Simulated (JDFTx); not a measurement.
# Al: geometry relaxation (part 1 of 2)

System: Al (Im-3m, 1 atom in the cell).
Method: Kohn-Sham DFT of a periodic cell, SCAN, SG15-PBE-1.2, no spin polarisation (JDFTx 1.7.0 (patched build)).

The structure derives from a Materials Project entry.

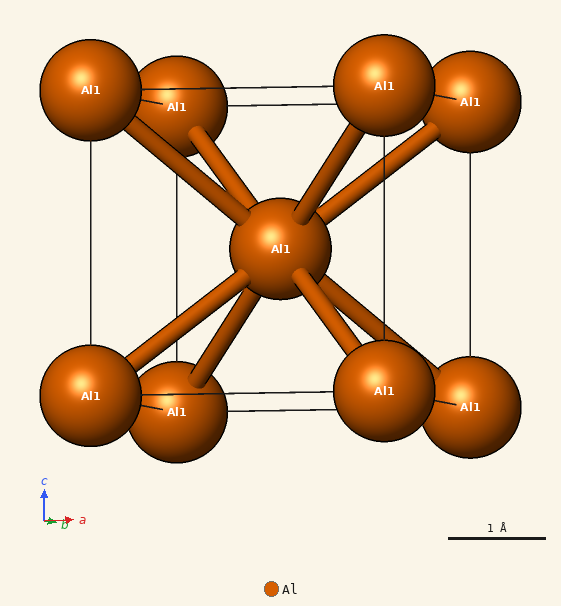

The starting structure (ball-and-stick view of the cell 2 times as large as that of the calculation, set on its symmetry axes, seen at an oblique angle; atoms are numbered from 1 in the order of the input). An atom can appear more than once, as a periodic image.

**The input**
```
lattice \
   -3.0069675285     3.0069675285     3.0069675285 \
    3.0069675285    -3.0069675285     3.0069675285 \
    3.0069675285     3.0069675285    -3.0069675285
coords-type Lattice
ion Al     0.0000000000     0.0000000000     0.0000000000 1

ion-species pseudo/Al.upf
elec-cutoff 40
elec-ex-corr mgga-x-scan mgga-c-scan
kpoint-folding 6 6 6
elec-smearing Fermi 0.0018374661
elec-n-bands 11
electronic-SCF nIterations 100 energyDiffThreshold 1e-09
electronic-minimize nIterations 30 energyDiffThreshold 1e-7
forces-output-coords Cartesian
lattice-minimize nIterations 40 energyDiffThreshold 1e-6

dump-name run.$VAR
dump End Ecomponents EigStats BandEigs Kpoints Forces Stress ElecDensity KEdensity
```

Run on 1 thread of Intel Xeon @ 2.90GHz (Ice Lake), 32 GiB of memory available, shared host.

Launch command:
```bash
jdftx -c 1 -i Al.in -o Al.out
```

**Log**
```
*************** JDFTx 1.7.0 (patched build) ***************

Input parsed successfully to the following command list (including defaults):
[... the input with its defaults ...]

---------- Setting up symmetries ----------

Found 48 point-group symmetries of the bravais lattice
Found 48 space-group symmetries with basis
Applied RMS atom displacement 0 bohrs to make symmetries exact.

---------- Initializing the Grid ----------
R =
[     -3.00697      3.00697      3.00697  ]
[      3.00697     -3.00697      3.00697  ]
[      3.00697      3.00697     -3.00697  ]
unit cell volume = 108.754
G =
[ -1.52941e-17    1.04477    1.04477  ]
[    1.04477 -1.52941e-17    1.04477  ]
[    1.04477    1.04477 -1.52941e-17  ]
Minimum fftbox size, Smin = [  32  32  32  ]
Chosen fftbox size, S = [  32  32  32  ]

---------- Exchange Correlation functional ----------
Initialized LibXC exchange functional 'SCAN exchange of Sun, Ruzsinszky, and Perdew'
Initialized LibXC correlation functional 'SCAN correlation of Sun, Ruzsinszky, and Perdew'

---------- Setting up pseudopotentials ----------
Width of ionic core gaussian charges (only for fluid interactions / plotting) set to 0

Reading pseudopotential file 'pseudo/Al.upf':
  'Al' pseudopotential, 'PBE' functional
  Generated using ONCVPSP code by D. R. Hamann
  11 valence electrons, 0 orbitals, 4 projectors, 602 radial grid points, with lMax = 1
  Core radius for overlap checks: 2.11 bohrs.

Initialized 1 species with 1 total atoms.

Folded 1 k-points by 6x6x6 to 216 k-points.

---------- Setting up k-points, bands, fillings ----------
Reduced to 16 k-points under symmetry.
Computing the number of bands and number of electrons
Calculating initial fillings.
nElectrons:  11.000000   nBands: 11   nStates: 16

----- Setting up reduced wavefunction bases (one per k-point) -----
average nbasis = 1314.551 , ideal nbasis = 1314.105

---------- Setting up ewald sum ----------
Optimum gaussian width for ewald sums = 1.877486 bohr.
Real space sum over 2197 unit cells with max indices [  6  6  6  ]
Reciprocal space sum over 2197 terms with max indices [  6  6  6  ]

---------- Allocating electronic variables ----------
Initializing wave functions:  (No orbitals for LCAO)  bandwidth-limited random numbers

--------- Lattice Minimization ---------

Setting the auxilliary hamiltonian equal to the subspace hamiltonian.

-------- Electronic minimization -----------
Will mix electronic and kinetic density at each iteration.
	FillingsUpdate:  mu: +0.989739706  nElectrons: 11.000000
	FillingsUpdate:  mu: +0.162050736  nElectrons: 11.000000
SCF: Cycle:  0   F: -65.922931122085984   dF: -3.315e+01   |Residual|: 1.105e+01   |deigs|: 3.100e+00
	FillingsUpdate:  mu: +0.115406363  nElectrons: 11.000000
SCF: Cycle:  1   F: -67.375813421745008   dF: -1.453e+00   |Residual|: 1.109e+01   |deigs|: 6.614e-01
	FillingsUpdate:  mu: +0.267052100  nElectrons: 11.000000
SCF: Cycle:  2   F: -68.452224594828508   dF: -1.076e+00   |Residual|: 6.445e+00   |deigs|: 5.657e-01
	FillingsUpdate:  mu: +0.424178591  nElectrons: 11.000000
SCF: Cycle:  3   F: -69.220912614678895   dF: -7.687e-01   |Residual|: 2.477e+00   |deigs|: 8.812e-01
	FillingsUpdate:  mu: +0.437853686  nElectrons: 11.000000
SCF: Cycle:  4   F: -69.167553889319279   dF: +5.336e-02   |Residual|: 3.682e+00   |deigs|: 1.921e-01
	FillingsUpdate:  mu: +0.415561848  nElectrons: 11.000000
SCF: Cycle:  5   F: -69.225088320362758   dF: -5.753e-02   |Residual|: 6.487e-01   |deigs|: 2.554e-01
	FillingsUpdate:  mu: +0.419981514  nElectrons: 11.000000
SCF: Cycle:  6   F: -69.225499104490325   dF: -4.108e-04   |Residual|: 8.028e-01   |deigs|: 1.967e-02
	FillingsUpdate:  mu: +0.416398992  nElectrons: 11.000000
SCF: Cycle:  7   F: -69.226551605590615   dF: -1.053e-03   |Residual|: 1.600e-01   |deigs|: 3.256e-02
	FillingsUpdate:  mu: +0.417686668  nElectrons: 11.000000
SCF: Cycle:  8   F: -69.226748045702649   dF: -1.964e-04   |Residual|: 7.906e-02   |deigs|: 2.045e-03
	FillingsUpdate:  mu: +0.418725540  nElectrons: 11.000000
SCF: Cycle:  9   F: -69.226837181305470   dF: -8.914e-05   |Residual|: 4.745e-02   |deigs|: 2.828e-03
	FillingsUpdate:  mu: +0.418474344  nElectrons: 11.000000
SCF: Cycle: 10   F: -69.226847743499619   dF: -1.056e-05   |Residual|: 5.032e-03   |deigs|: 7.418e-04
	FillingsUpdate:  mu: +0.418428032  nElectrons: 11.000000
SCF: Cycle: 11   F: -69.226849458116760   dF: -1.715e-06   |Residual|: 6.351e-04   |deigs|: 3.085e-04
	FillingsUpdate:  mu: +0.418423574  nElectrons: 11.000000
SCF: Cycle: 12   F: -69.226849856408251   dF: -3.983e-07   |Residual|: 4.294e-04   |deigs|: 1.912e-04
	FillingsUpdate:  mu: +0.418404123  nElectrons: 11.000000
SCF: Cycle: 13   F: -69.226849975819960   dF: -1.194e-07   |Residual|: 2.891e-04   |deigs|: 1.141e-04
	FillingsUpdate:  mu: +0.418405031  nElectrons: 11.000000
SCF: Cycle: 14   F: -69.226849993938060   dF: -1.812e-08   |Residual|: 6.274e-05   |deigs|: 3.142e-05
	FillingsUpdate:  mu: +0.418402436  nElectrons: 11.000000
SCF: Cycle: 15   F: -69.226849999355451   dF: -5.417e-09   |Residual|: 1.762e-05   |deigs|: 1.843e-05
	FillingsUpdate:  mu: +0.418401471  nElectrons: 11.000000
SCF: Cycle: 16   F: -69.226849999986911   dF: -6.315e-10   |Residual|: 1.180e-05   |deigs|: 1.567e-05
	FillingsUpdate:  mu: +0.418401080  nElectrons: 11.000000
SCF: Cycle: 17   F: -69.226850000073298   dF: -8.639e-11   |Residual|: 5.246e-06   |deigs|: 1.582e-05
SCF: Converged (|Delta E|<1.000000e-09 for 2 iters).

Setting wave functions to eigenvectors of Hamiltonian
# Lattice vectors:
R =
[     -3.00697      3.00697      3.00697  ]
[      3.00697     -3.00697      3.00697  ]
[      3.00697      3.00697     -3.00697  ]
unit cell volume = 108.754

# Strain tensor in Cartesian coordinates:
[            0            0            0  ]
[            0            0            0  ]
[            0            0            0  ]

# Stress tensor in Cartesian coordinates [Eh/a0^3]:
[ -0.000136339            0            0  ]
[            0 -0.000136339            0  ]
[            0            0 -0.000136339  ]

# Ionic positions in lattice coordinates:
ion Al   0.000000000000000   0.000000000000000   0.000000000000000 1

# Forces in Cartesian coordinates:
force Al  -0.000000000000000   0.000000000000000   0.000000000000000 1

# Energy components:
   Eewald =      -36.6105755397210402
       EH =       17.0845086687363832
     Eloc =      -56.2358951070775532
      Enl =      -15.1324223914576699
      Exc =       -7.8613633034933050
       KE =       29.5290515183593563
-------------------------------------
     Etot =      -69.2266961546538226
       TS =        0.0001538454194709
-------------------------------------
        F =      -69.2268500000732985

LatticeMinimize: Iter:   0  F: -69.226850000073298  |grad|_K:  5.380e-03

-------- Electronic minimization -----------
Will mix electronic and kinetic density at each iteration.
	FillingsUpdate:  mu: +0.418401080  nElectrons: 11.000000
	FillingsUpdate:  mu: +0.417487804  nElectrons: 11.000000
SCF: Cycle:  0   F: -69.226875262142471   dF: -3.959e-05   |Residual|: 3.356e-02   |deigs|: 7.185e-05
	FillingsUpdate:  mu: +0.417446326  nElectrons: 11.000000
SCF: Cycle:  1   F: -69.226876330993534   dF: -1.069e-06   |Residual|: 1.560e-02   |deigs|: 9.441e-04
	FillingsUpdate:  mu: +0.417470280  nElectrons: 11.000000
SCF: Cycle:  2   F: -69.226877567027543   dF: -1.236e-06   |Residual|: 1.703e-03   |deigs|: 7.634e-04
	FillingsUpdate:  mu: +0.417499834  nElectrons: 11.000000
SCF: Cycle:  3   F: -69.226878187903523   dF: -6.209e-07   |Residual|: 1.036e-03   |deigs|: 1.342e-04
	FillingsUpdate:  mu: +0.417497423  nElectrons: 11.000000
SCF: Cycle:  4   F: -69.226878212738612   dF: -2.484e-08   |Residual|: 3.556e-04   |deigs|: 9.608e-05
	FillingsUpdate:  mu: +0.417494489  nElectrons: 11.000000
SCF: Cycle:  5   F: -69.226878216293514   dF: -3.555e-09   |Residual|: 1.201e-04   |deigs|: 1.647e-05
	FillingsUpdate:  mu: +0.417493310  nElectrons: 11.000000
SCF: Cycle:  6   F: -69.226878217694889   dF: -1.401e-09   |Residual|: 3.250e-05   |deigs|: 1.061e-05
	FillingsUpdate:  mu: +0.417492940  nElectrons: 11.000000
SCF: Cycle:  7   F: -69.226878217790627   dF: -9.574e-11   |Residual|: 5.918e-06   |deigs|: 8.271e-06
	FillingsUpdate:  mu: +0.417492845  nElectrons: 11.000000
SCF: Cycle:  8   F: -69.226878217819419   dF: -2.879e-11   |Residual|: 1.026e-05   |deigs|: 7.547e-06
SCF: Converged (|Delta E|<1.000000e-09 for 2 iters).

Setting wave functions to eigenvectors of Hamiltonian
LatticeMinimize: 	Wolfe criterion not satisfied: alpha: 1  (E-E0)/|gdotd0|: -0.974758  gdotd/gdotd0: 0.951126 (taking cubic step)

-------- Electronic minimization -----------
Will mix electronic and kinetic density at each iteration.
	FillingsUpdate:  mu: +0.417492845  nElectrons: 11.000000
	FillingsUpdate:  mu: +0.415670686  nElectrons: 11.000000
SCF: Cycle:  0   F: -69.226918725155144   dF: -1.583e-04   |Residual|: 6.701e-02   |deigs|: 3.553e-05
	FillingsUpdate:  mu: +0.415574833  nElectrons: 11.000000
SCF: Cycle:  1   F: -69.226922367252357   dF: -3.642e-06   |Residual|: 3.104e-02   |deigs|: 1.895e-03
	FillingsUpdate:  mu: +0.415629178  nElectrons: 11.000000
SCF: Cycle:  2   F: -69.226927728930136   dF: -5.362e-06   |Residual|: 3.238e-03   |deigs|: 1.513e-03
	FillingsUpdate:  mu: +0.415691671  nElectrons: 11.000000
SCF: Cycle:  3   F: -69.226930306832983   dF: -2.578e-06   |Residual|: 1.812e-03   |deigs|: 2.541e-04
	FillingsUpdate:  mu: +0.415688004  nElectrons: 11.000000
SCF: Cycle:  4   F: -69.226930404463872   dF: -9.763e-08   |Residual|: 6.615e-04   |deigs|: 1.779e-04
	FillingsUpdate:  mu: +0.415681999  nElectrons: 11.000000
SCF: Cycle:  5   F: -69.226930418886681   dF: -1.442e-08   |Residual|: 1.858e-04   |deigs|: 3.168e-05
	FillingsUpdate:  mu: +0.415679606  nElectrons: 11.000000
SCF: Cycle:  6   F: -69.226930424525492   dF: -5.639e-09   |Residual|: 4.914e-05   |deigs|: 1.846e-05
	FillingsUpdate:  mu: +0.415678881  nElectrons: 11.000000
SCF: Cycle:  7   F: -69.226930424917441   dF: -3.919e-10   |Residual|: 9.424e-06   |deigs|: 4.969e-06
	FillingsUpdate:  mu: +0.415678723  nElectrons: 11.000000
SCF: Cycle:  8   F: -69.226930425024875   dF: -1.074e-10   |Residual|: 1.860e-05   |deigs|: 2.588e-06
SCF: Converged (|Delta E|<1.000000e-09 for 2 iters).

Setting wave functions to eigenvectors of Hamiltonian
# Lattice vectors:
R =
[     -3.01284      3.01284      3.01284  ]
[      3.01284     -3.01284      3.01284  ]
[      3.01284      3.01284     -3.01284  ]
unit cell volume = 109.393

# Strain tensor in Cartesian coordinates:
[    0.0019532            0            0  ]
[            0    0.0019532            0  ]
[            0            0    0.0019532  ]

# Stress tensor in Cartesian coordinates [Eh/a0^3]:
[ -0.000115979            0            0  ]
[            0 -0.000115979            0  ]
[            0            0 -0.000115979  ]

# Ionic positions in lattice coordinates:
ion Al   0.000000000000000   0.000000000000000   0.000000000000000 1

# Forces in Cartesian coordinates:
force Al   0.000000000000000  -0.000000000000000   0.000000000000000 1

# Energy components:
   Eewald =      -36.5392072006452153
       EH =       17.1222240066661051
     Eloc =      -56.3419371669854741
      Enl =      -15.1306484498345437
      Exc =       -7.8595660072127416
       KE =       29.5223582384785672
-------------------------------------
     Etot =      -69.2267765795332934
       TS =        0.0001538454915831
-------------------------------------
        F =      -69.2269304250248751

LatticeMinimize: Iter:   1  F: -69.226930425024875  |grad|_K:  4.604e-03  alpha:  3.000e+00  linmin: -1.000e+00
```
